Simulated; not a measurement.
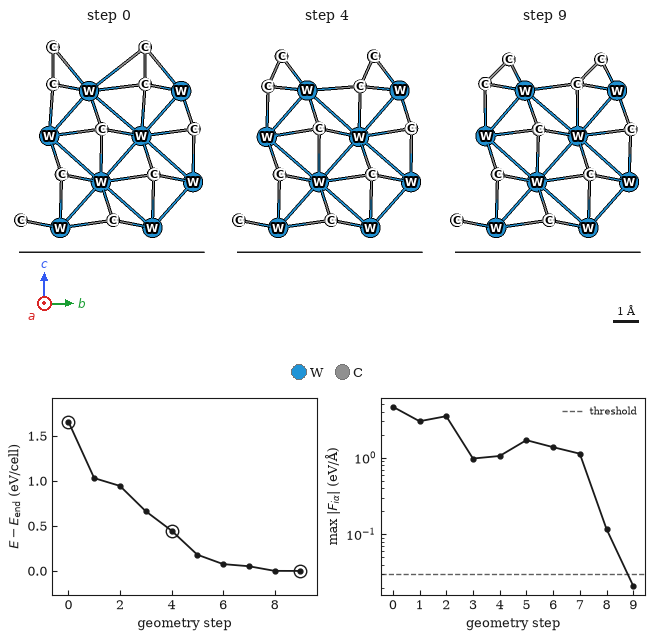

Frames of a constrained relaxation of a slab of composition W4C5 (cut from the P-6m2 phase), marked on the history of the run. A ball-and-stick model of the 2 × 2 repeat of the cell, outlined in the plane, without the vacuum, seen along the a axis.

Case: C put at a top C site. The slab is the (1 0 1) face of WC with C on it. 4 atoms are held fixed.

Level of theory: DFT PBEsol, scalar-relativistic, plane waves, PAW.

Input file:
```yaml
crystal:
  lattice:
    - [2.898413667, 0.0, 0.0]
    - [-1.4492068335, 3.78100389, 0.0]
    - [0.0, 0.0, 24.9443726624]
  atoms:
    - { symbol: W, position: [0.7203625337, 0.4407250673, 0.3407582189] }
    - { symbol: C, position: [0.0070896226, 0.0141792452, 0.3533005956] }
    - { symbol: W, position: [0.4407250673, 0.8814501347, 0.4160124793] }
    - { symbol: C, position: [0.7274521563, 0.4549043126, 0.428554856] }
    - { symbol: W, position: [0.1607059435, 0.3219466716, 0.4918222017] }
    - { symbol: C, position: [0.4450950931, 0.8910281244, 0.503327095] }
    - { symbol: W, position: [0.8761111186, 0.7529317904, 0.5656420037] }
    - { symbol: C, position: [0.1807008632, 0.3617820852, 0.576867677] }
    - { symbol: C, position: [0.1807008632, 0.3617820852, 0.6378032644] }
basis:
  ecutwfc: 420
kpoints:
  mp_grid: { grid: [11, 8, 1] }
hamiltonian:
  xc: pbesol
scf:
  occupations: { method: gaussian, width: 0.1 }
output:
  forces: true
  eigenvalues: true
  write_density: true
  write_potential: true
  elf: true
  volumetric_format: npy
relax:
  adjacent_minimum: "off"
  f_tol: 0.03
  max_steps: 70
  constraints: [{ sites: [0, 1, 2, 3] }]
efield:
  axis: 3
  dipole_correction: true
  ramp_width: 0.04
```

Launched with:
```bash
dft run input.yaml --threads 2 --pin off --max-ram 5120MiB --backend cpu --events-out ev --progress --plain --runs-dir out
```

> Describe the path.

The atom that moves furthest is C9 (0.96 Å at 58° to the normal (−c side)). By element the largest moves are C 0.96 Å, W 0.02 Å. The cell stays as it was. Among the contacts that change: W7–C9 2.743 → 2.040 Å, W7–C9 (another image) 2.922 → 3.375 Å, W7–C8 2.319 → 2.168 Å, C8–C9 1.520 → 1.391 Å. Bond angles that change, for instance: W7–C8–C9 96.9° → 142.0°, W5–C8–C9 175.9° → 135.0°, W7–C8–C9 97.7° → 64.7°. The energy falls by 1.659 eV per cell of the calculation in 9 geometry steps. The largest force component left free by the constraints goes from 4.7 to 0.021 eV/Å. The run took 5.4 min on 2 threads of Intel(R) Xeon(R) Platinum 8259CL CPU @ 2.50GHz (Skylake/Cascade Lake), on a shared host, peak memory 0.91 GiB. From step 0 to 4: C9 moves most (0.57 Å), energy −1.211 eV per cell of the calculation. From step 4 to 9: C9 moves most (0.41 Å), energy −0.448 eV per cell of the calculation.

```json
{"step": "0", "E − E(0), meV/atom": "0.00", "largest force component, eV/Å": "4.6695"}
{"step": "1", "E − E(0), meV/atom": "-69.69", "largest force component, eV/Å": "3.0122"}
{"step": "2", "E − E(0), meV/atom": "-79.35", "largest force component, eV/Å": "3.5086"}
{"step": "3", "E − E(0), meV/atom": "-110.56", "largest force component, eV/Å": "0.9784"}
{"step": "4", "E − E(0), meV/atom": "-134.51", "largest force component, eV/Å": "1.0570"}
{"step": "5", "E − E(0), meV/atom": "-164.22", "largest force component, eV/Å": "1.7035"}
{"step": "6", "E − E(0), meV/atom": "-175.83", "largest force component, eV/Å": "1.3785"}
{"step": "7", "E − E(0), meV/atom": "-178.47", "largest force component, eV/Å": "1.1323"}
{"step": "8", "E − E(0), meV/atom": "-184.20", "largest force component, eV/Å": "0.1168"}
{"step": "9", "E − E(0), meV/atom": "-184.29", "largest force component, eV/Å": "0.0210"}
```

Limits of the set-up: the periodic images lie only 2.9 Å apart, so the values are limited by the cell's size.
